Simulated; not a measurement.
# Mo12HS24: one change and its effect

System: Mo12HS24 (defect cell, 37 atoms in the cell, total charge −1).
Method of run 1: DFT PBE+D3(BJ), scalar-relativistic, plane waves, PAW, no spin polarisation.

The structure derives from a Materials Project entry. Text and figures count atoms from 1; the logs count them from 0 in places.

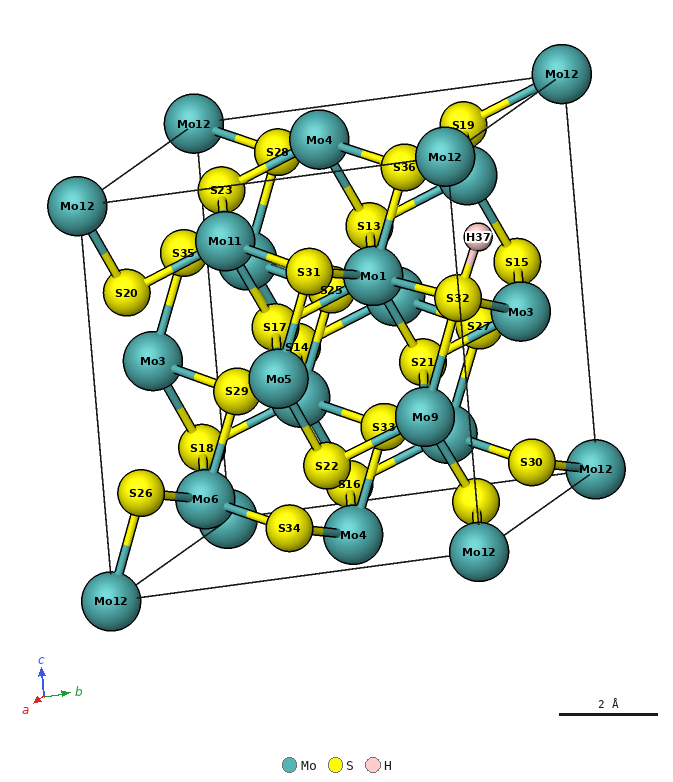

Fig. 1: The structure as given in the input (ball-and-stick view of the cell of the calculation, seen slightly off an axis; atoms are numbered from 1 in the order of the input). An atom can appear more than once, as a periodic image.

## Input, run 1
```yaml
crystal:
  lattice:
    - [3.1495253833, 5.4551379838, -6.6474594286]
    - [3.1495253834, -5.4551379837, -6.6474594286]
    - [-6.2990507667, -1.0e-10, -6.6474594286]
  atoms:
    - { symbol: Mo, position: [0.6706249648, 0.6646612505, 0.6710091451] }
    - { symbol: Mo, position: [0.3370728302, 0.3297905123, 0.3353137951] }
    - { symbol: Mo, position: [0.5042003843, 0.9977861984, 0.5043591743] }
    - { symbol: Mo, position: [0.503402399, 0.4956541582, 0.0022765792] }
    - { symbol: Mo, position: [0.0033446561, 0.4972506798, 0.5013210621] }
    - { symbol: Mo, position: [0.6708050916, 0.1621705801, 0.168874552] }
    - { symbol: Mo, position: [0.3366108497, 0.8297875642, 0.8352827404] }
    - { symbol: Mo, position: [0.1703106514, 0.1638548253, 0.668235091] }
    - { symbol: Mo, position: [0.8373176418, 0.8268080737, 0.3290309657] }
    - { symbol: Mo, position: [0.1705125834, 0.6620216325, 0.1676646698] }
    - { symbol: Mo, position: [0.8369687641, 0.3302911983, 0.8354490282] }
    - { symbol: Mo, position: [0.0035028686, -0.00368144, 0.0007586573] }
    - { symbol: S, position: [0.4261044967, 0.5847098639, 0.7560779705] }
    - { symbol: S, position: [0.0916681957, 0.2514776055, 0.4231542004] }
    - { symbol: S, position: [0.259444145, 0.9185207276, 0.5892121821] }
    - { symbol: S, position: [0.2589224167, 0.4164979245, 0.0897279172] }
    - { symbol: S, position: [0.7580741818, 0.4193600997, 0.5904569944] }
    - { symbol: S, position: [0.4256837573, 0.0839971652, 0.2579939724] }
    - { symbol: S, position: [0.0907824796, 0.7493895016, 0.9209000229] }
    - { symbol: S, position: [0.9303775855, 0.0849321292, 0.7557196304] }
    - { symbol: S, position: [0.5922889715, 0.7526111299, 0.4254877213] }
    - { symbol: S, position: [0.9257500713, 0.5818623795, 0.2545647443] }
    - { symbol: S, position: [0.592170562, 0.250697263, 0.9233806391] }
    - { symbol: S, position: [0.7590785539, 0.9185011004, 0.0861056537] }
    - { symbol: S, position: [0.248519053, 0.409358812, 0.5800970946] }
    - { symbol: S, position: [0.9155519984, 0.0726158344, 0.2471308382] }
    - { symbol: S, position: [0.080730847, 0.7424050116, 0.4121008602] }
    - { symbol: S, position: [0.0820204175, 0.2415406878, 0.9141270616] }
    - { symbol: S, position: [0.5826967499, 0.2431587874, 0.4130941316] }
    - { symbol: S, position: [0.2481437798, 0.9078447967, 0.0805329646] }
    - { symbol: S, position: [0.9159589799, 0.5758624126, 0.744170258] }
    - { symbol: S, position: [0.7485613872, 0.9137484918, 0.6002516932] }
    - { symbol: S, position: [0.4151267178, 0.5750805709, 0.2471869499] }
    - { symbol: S, position: [0.7487611951, 0.4076975564, 0.0811334838] }
    - { symbol: S, position: [0.4138752147, 0.0758962589, 0.7490650101] }
    - { symbol: S, position: [0.5761235066, 0.7425701867, 0.9160381154] }
    - { symbol: H, position: [0.6985508585, 0.9651165018, 0.7377075372] }
  host:
    lattice:
      - [3.1495253834, 0.0, 0.0]
      - [-1.5747626917, 2.7275689918, 0.0]
      - [0.0, 0.0, 6.6474594286]
    atoms:
      - { symbol: Mo, position: [0.0, 0.0, 0.0] }
      - { symbol: S, position: [0.3333333333, 0.6666666667, 0.2356931431] }
      - { symbol: S, position: [0.3333333333, 0.6666666667, 0.7643068569] }
total_charge: -1
basis:
  ecutwfc: 420
  xc_grid: 2
kpoints:
  mp_grid: { grid: [2, 2, 2], shift: [0.5, 0.5, 0.5] }
hamiltonian:
  xc: pbe
  dispersion: d3bj
scf:
  occupations: { method: gaussian, width: 0.01 }
output:
  forces: true
  stress: false
  eigenvalues: true
  charged_corrections:
    defect_position: [0.83333333, 0.83333333, 0.83333333]
    epsilon: [[14.1175, 0.0, 0.0], [0.0, 14.1175, 0.0], [0.0, 0.0, 4.6913]]
  write_density: true
  write_potential: true
  elf: true
  volumetric_format: npy
relax:
  adjacent_minimum: "off"
  f_tol: 0.025
  max_steps: 45
```

Launched with:
```bash
dft run input.yaml --threads 4 --pin off --max-ram 10240MiB --backend cpu --events-out ev --progress --plain --runs-dir out
```

Hardware: 4 threads of Arm Neoverse V1, 24 GiB of memory available, shared host.

## Output, shortened to warnings, some set-up lines, iterations and results (run 1)
```
Basis set: ecut = 420 eV, 13397 PW (Γ), exchange–correlation on 128×128×128 points (8 copies of the dense FFT grid, shifted against one another)
Symmetry: 1 space group operations
k-points: 4 of 8 (time reversal used)
Initial density: superposition of atomic densities (neutral atoms scaled as one to the charged cell's electrons: chi_scale 0, normalization atom), corrected by the library's trained network
[...]
SCF iter   1: F=—  HF=-81171.600323 eV  |F-HF|=—  |Δ(HF+E_count)|=         —  Δρ=1.48e-2  dr2=3.99e0  ethr=1.77e-3  ⟨swp⟩=7.5  Hψ=3117  notcnv=0  defer=17
SCF iter   2: F=—  HF=-81171.235495 eV  |F-HF|=—  |Δ(HF+E_count)|=   3.65e-1  Δρ=8.79e-3  dr2=1.03e0  ethr=1.27e-3  ⟨swp⟩=2.0  Hψ=991  notcnv=0  defer=105
SCF iter   3: F=—  HF=-81171.149751 eV  |F-HF|=—  |Δ(HF+E_count)|=   8.57e-2  Δρ=4.10e-3  dr2=2.10e-1  ethr=3.29e-4  ⟨swp⟩=3.2  Hψ=1042  notcnv=0  defer=105
SCF iter   4: F=—  HF=-81171.140238 eV  |F-HF|=—  |Δ(HF+E_count)|=   9.51e-3  Δρ=2.16e-3  dr2=6.16e-2  ethr=6.68e-5  ⟨swp⟩=3.0  Hψ=1064  notcnv=0  defer=105
SCF iter   5: F=—  HF=-81171.136666 eV  |F-HF|=—  |Δ(HF+E_count)|=   3.57e-3  Δρ=6.65e-4  dr2=4.50e-3  ethr=1.96e-5  ⟨swp⟩=2.5  Hψ=1332  notcnv=0  defer=104
[... 39 lines ...]
SCF iter   6: F=—  HF=-81171.306575 eV  |F-HF|=—  |Δ(HF+E_count)|=  9.60e-10  Δρ=4.22e-6  dr2=2.01e-7  ethr=4.16e-10  ⟨swp⟩=2.0  Hψ=1012  notcnv=0  defer=104
SCF iter   7: F=—  HF=-81171.306576 eV  |F-HF|=—  |Δ(HF+E_count)|=   5.37e-8  Δρ=2.68e-6  dr2=1.17e-7  ethr=3.18e-11  ⟨swp⟩=12.8  Hψ=5293  notcnv=0
SCF iter   8: F=-81171.306576 eV  HF=-81171.306576 eV  |F-HF|=4.07e-10  |Δ(HF+E_count)|=   4.42e-9  Δρ=9.74e-7  dr2=1.27e-8  ethr=3.18e-11  ⟨swp⟩=8.2  Hψ=4661  notcnv=0
SCF 5 converged in 8 iterations: F = -81171.306576 eV  dr2 = 1.27e-8
relax step   5: F+E_penalty+E_count = -81171.30657556 eV  Δ(F+E_penalty+E_count) = -3.303e-4 eV  max|allowed force component| = 1.703e-2 eV/Å  Δτ_max = 0.0060 Å  (8 SCF …
SCF converged after 8 iterations
Free energy (F): -81171.306576 eV
Harris-Foulkes:  -81171.306576 eV  (|F-HF|=4.07e-10)
Internal energy: -81171.306576 eV  (E = F + TS)
E sigma→0 (E₀):  -81171.306576 eV
Fermi energy:    10.674519 eV
--- Per-component energies (eV) ---
  E_band       = -2142.603464
  E_kinetic    = 7917.481853
  E_local      = -27504.518257  (includes V_loc(G=0)·N_el)
  E_nonlocal   = 2397.027695
  E_hartree    = 10891.207579
  E_xc         = -4565.860073
  E_vxc        = -4891.018867  (∫ρ·V_xc dr)
  E_paw        = -52821.663225  (= ΣΔE_a)
  E_vpaw       = -1843.995152  (= ΣTr[D̂ρ^β])
  E_aug_tail   = -0.000667  (compensation charges beyond the density's cutoff)
  E_ewald      = -17470.525175
  E_disp       = -14.456305  (pairwise vdW)
  E_smearing   = -0.000000  (= −TS)
  E_closure    = 0.000000  (closes the sum)
  E_deformation_potential = -16.035014  (in the stress; not in F)
  Σ components = -81171.306576   (vs F -81171.306576, Δ=0.00e0)
--- Forces (eV/Å), atoms counted from 1 ---
  atom   1  Mo    -0.00001713     0.00196983    -0.00408652
  atom   2  Mo     0.00645353     0.00185869    -0.00177442
  atom   3  Mo     0.00111576     0.00777083    -0.00122874
  atom   4  Mo     0.00123497     0.00450265     0.00746520
  atom   5  Mo    -0.00018052    -0.00411647    -0.00330514
  atom   6  Mo    -0.00390568     0.00523053    -0.01059773
  atom   7  Mo     0.00539643    -0.00160499    -0.00156212
  atom   8  Mo     0.00650428    -0.00323045     0.00867504
  atom   9  Mo    -0.00778158    -0.00338664     0.01703450
  atom  10  Mo     0.00234861    -0.00418468     0.00559960
  atom  11  Mo    -0.00042574    -0.00123579    -0.00283629
  atom  12  Mo    -0.00077017    -0.00512866     0.00104942
  atom  13  S     -0.00190919    -0.00124041    -0.00172075
  atom  14  S     -0.00332945     0.00033716    -0.00326222
  atom  15  S     -0.00325940    -0.00001685    -0.00172519
  atom  16  S     -0.00142788     0.00034143    -0.00208212
  atom  17  S      0.00023602     0.00277298     0.00365869
  atom  18  S      0.00090288    -0.00403292     0.00517354
  atom  19  S     -0.00166303     0.00306830     0.00133375
  atom  20  S     -0.00052138     0.00345561    -0.00670689
  atom  21  S      0.00306713     0.00066374    -0.00136546
  atom  22  S      0.00107438    -0.00150853    -0.00706044
  atom  23  S     -0.00207265    -0.00185675    -0.00001148
  atom  24  S     -0.00058660     0.00123713    -0.00471445
  atom  25  S     -0.00149460     0.00081072     0.00087664
  atom  26  S      0.00020972    -0.00242711    -0.00169138
  atom  27  S     -0.00037916     0.00122824    -0.00456365
  atom  28  S     -0.00028033     0.00165957     0.00146688
[...]
```

Run 2 used a changed input.

## The two runs side by side

```tsv
quantity	run 1	run 2
outcome	converged	converged
free energy per atom (eV)	−2193.8191	−2194.3959
gap on the mesh (eV)	0.48	1.40
largest force (eV/Å)	0.019	0.015
SCF iterations	39	54
irreducible k-points	4	4
wall time (shared host)	3.2 min	4.9 min
```

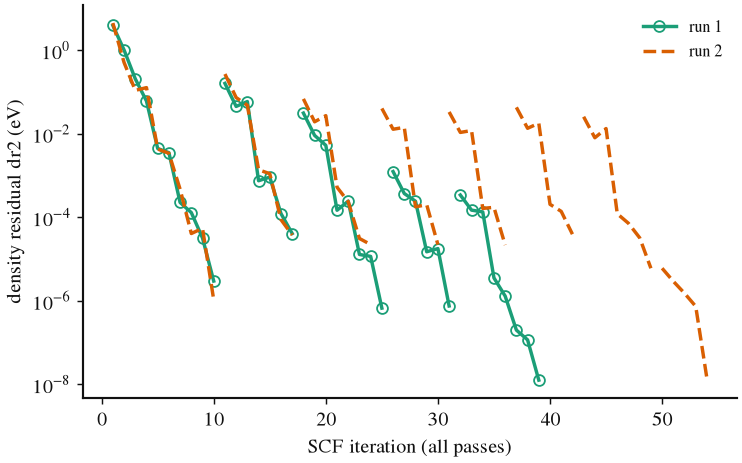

Fig. 2: Convergence of the two runs: density residual dr2 against the SCF iteration. A break in a curve parts two SCF passes. Run 1 takes 39 iterations in all, and run 2 takes 54.

Which change of the input explains these differences?

The change (lines with − go, lines with + come):
```diff
-total_charge: -1
+total_charge: 1
```

The total energies belong to different systems, so their difference says nothing on which is more stable or more accurate. The gap on the mesh goes from 0.48 to 1.40 eV. A charged cell is computed with a uniform neutralising background, so its energy and pressure depend on the cell and aren't those of a real crystal. The SCF takes 54 iterations over all geometry steps against 39. On the same kind of shared host run 2 took about 1.5 times as long.

## Output, shortened to warnings, some set-up lines, iterations and results (run 2)
```
Basis set: ecut = 420 eV, 13397 PW (Γ), exchange–correlation on 128×128×128 points (8 copies of the dense FFT grid, shifted against one another)
Symmetry: 1 space group operations
k-points: 4 of 8 (time reversal used)
Initial density: superposition of atomic densities (neutral atoms scaled as one to the charged cell's electrons: chi_scale 0, normalization atom), corrected by the library's trained network
[...]
SCF iter   1: F=—  HF=-81192.443348 eV  |F-HF|=—  |Δ(HF+E_count)|=         —  Δρ=1.50e-2  dr2=4.55e0  ethr=1.77e-3  ⟨swp⟩=7.0  Hψ=3258  notcnv=0  defer=48
SCF iter   2: F=—  HF=-81191.947178 eV  |F-HF|=—  |Δ(HF+E_count)|=   4.96e-1  Δρ=7.34e-3  dr2=5.17e-1  ethr=1.46e-3  ⟨swp⟩=2.0  Hψ=957  notcnv=0  defer=127
SCF iter   3: F=—  HF=-81191.890006 eV  |F-HF|=—  |Δ(HF+E_count)|=   5.72e-2  Δρ=3.02e-3  dr2=1.11e-1  ethr=1.66e-4  ⟨swp⟩=3.5  Hψ=1008  notcnv=0  defer=127
SCF iter   4: F=—  HF=-81191.897201 eV  |F-HF|=—  |Δ(HF+E_count)|=   7.19e-3  Δρ=2.61e-3  dr2=1.29e-1  ethr=3.57e-5  ⟨swp⟩=4.5  Hψ=1277  notcnv=0  defer=127
SCF iter   5: F=—  HF=-81191.885721 eV  |F-HF|=—  |Δ(HF+E_count)|=   1.15e-2  Δρ=5.56e-4  dr2=4.36e-3  ethr=3.57e-5  ⟨swp⟩=3.0  Hψ=923  notcnv=0  defer=127
[... 60 lines ...]
SCF iter   3: F=—  HF=-81192.647388 eV  |F-HF|=—  |Δ(HF+E_count)|=   5.45e-7  Δρ=8.18e-6  dr2=1.53e-6  ethr=9.50e-10  ⟨swp⟩=2.0  Hψ=980  notcnv=0
SCF iter   4: F=—  HF=-81192.647390 eV  |F-HF|=—  |Δ(HF+E_count)|=   1.19e-6  Δρ=6.61e-6  dr2=7.42e-7  ethr=4.90e-10  ⟨swp⟩=2.0  Hψ=1076  notcnv=0
SCF iter   5: F=-81192.647390 eV  HF=-81192.647390 eV  |F-HF|=1.99e-9  |Δ(HF+E_count)|=   3.30e-8  Δρ=1.37e-6  dr2=1.38e-8  ethr=3.21e-11  ⟨swp⟩=8.0  Hψ=5450  notcnv=0
SCF 8 converged in 5 iterations: F = -81192.647390 eV  dr2 = 1.38e-8
relax step   8: F+E_penalty+E_count = -81192.64738960 eV  Δ(F+E_penalty+E_count) = -3.432e-6 eV  max|allowed force component| = 1.502e-2 eV/Å  Δτ_max = 0.0000 Å  (5 SCF …
SCF converged after 5 iterations
Free energy (F): -81192.647390 eV
Harris-Foulkes:  -81192.647390 eV  (|F-HF|=1.99e-9)
Internal energy: -81192.647390 eV  (E = F + TS)
E sigma→0 (E₀):  -81192.647390 eV
Fermi energy:    10.088845 eV
--- Per-component energies (eV) ---
  E_band       = -2183.427727
  E_kinetic    = 7880.086802
  E_local      = -27673.955222  (includes V_loc(G=0)·N_el)
  E_nonlocal   = 2388.833246
  E_hartree    = 10962.553953
  E_xc         = -4544.789760
  E_vxc        = -4863.586257  (∫ρ·V_xc dr)
  E_paw        = -52818.144031  (= ΣΔE_a)
  E_vpaw       = -1839.914215  (= ΣTr[D̂ρ^β])
  E_aug_tail   = -0.000599  (compensation charges beyond the density's cutoff)
  E_ewald      = -17372.774323
  E_disp       = -14.457455  (pairwise vdW)
  E_smearing   = -0.000000  (= −TS)
  E_closure    = 0.000000  (closes the sum)
  E_deformation_potential = 16.035014  (in the stress; not in F)
  Σ components = -81192.647390   (vs F -81192.647390, Δ=0.00e0)
--- Forces (eV/Å), atoms counted from 1 ---
  atom   1  Mo     0.00525772    -0.00363999     0.00497390
  atom   2  Mo    -0.00334784    -0.00051741    -0.00027576
  atom   3  Mo     0.00168968     0.00676842     0.00343141
  atom   4  Mo    -0.00095147    -0.00441600     0.00143720
  atom   5  Mo     0.00010520     0.00140426     0.00266289
  atom   6  Mo    -0.00350275     0.00002935     0.00141360
  atom   7  Mo    -0.00159719    -0.00560723     0.00228374
  atom   8  Mo    -0.00596176     0.00602622    -0.00192464
  atom   9  Mo    -0.00396354    -0.00398119     0.01117315
  atom  10  Mo     0.00186275    -0.00006401    -0.00093808
  atom  11  Mo    -0.00467500    -0.00619829    -0.00252866
  atom  12  Mo     0.00414435     0.00168074    -0.00272679
  atom  13  S     -0.00005459    -0.00013487    -0.00030862
  atom  14  S      0.00116396     0.00145438    -0.00270711
  atom  15  S     -0.00096440     0.00050146    -0.00433531
  atom  16  S      0.00049220     0.00197730    -0.00018922
  atom  17  S     -0.00138769    -0.00315060     0.00210067
  atom  18  S      0.00083586    -0.00014872     0.00240929
  atom  19  S     -0.00142998     0.00147804    -0.00170398
  atom  20  S     -0.00140687    -0.00001220    -0.00824276
  atom  21  S     -0.00190724    -0.00134356     0.00584313
  atom  22  S     -0.00031474     0.00222840    -0.00150697
  atom  23  S     -0.00059651    -0.00008939    -0.00070725
  atom  24  S      0.00069386    -0.00361318    -0.00331534
  atom  25  S      0.00258150     0.00064575    -0.00294006
  atom  26  S     -0.00282417     0.00071387     0.00241900
  atom  27  S     -0.00075814    -0.00394223    -0.00127368
  atom  28  S      0.00198996    -0.00065188     0.00031921
  atom  29  S     -0.00155042     0.00008288     0.00048817
[...]
```

For both runs: The cell is charged and computed with a neutralising background, so its energy and pressure depend on the cell and aren't those of a real crystal.
